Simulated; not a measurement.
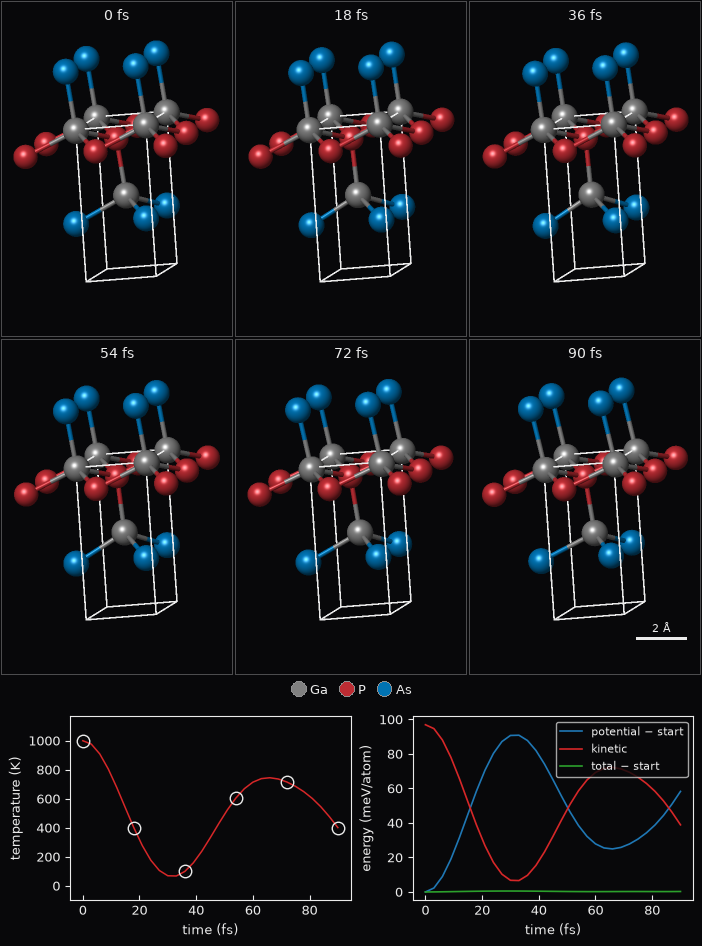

First-principles dynamics of a 4-atom cell of Ga2AsP (built on the database structure type), 90 fs long. Frames and the history of the run. A ball-and-stick model of the reduced simulation cell, seen slightly off an axis. Bonds to atoms that aren't drawn are left out. Lengths and directions refer to the drawn axes.

Method: DFT, PBE, plane waves, PAW. Run with plane-wave cutoff 420 eV; k-point mesh 4 × 4 × 4; Fermi-Dirac smearing 0.086 eV; constant energy (NVE); velocities drawn for 1000 K; time step 3 fs.

### Describe the run.

In the second half of the run the atoms are, in the root-mean-square, this far from where they began (common drift taken out): As 0.10 Å, Ga 0.08 Å, P 0.05 Å. The run lasts only 90 fs, too short to tell vibration from diffusion. The mean temperature in the second half is 598 K (standard deviation 128 K). The first frame carries almost no forces, so kinetic energy first flows into potential energy: the temperature drops from 1000 to 68 K within 33 fs, and without a thermostat its mean stays below the start. The potential energy in the second half lies on average 39.2 meV per atom above the first frame. The total energy stays between 0 and 0.55 meV per atom of its start. A straight-line fit has a slope that amounts to −0.042 meV per atom over 90 fs (under 0.1 % of the mean kinetic energy), and the ripple about it is 0.5 % of the kinetic energy's fluctuation. With a drift under 2 % and a ripple under 7 %, the integration is accurate.

The run took 74 s on 4 threads of Arm Neoverse N1, on a shared host, peak memory 0.5 GiB.
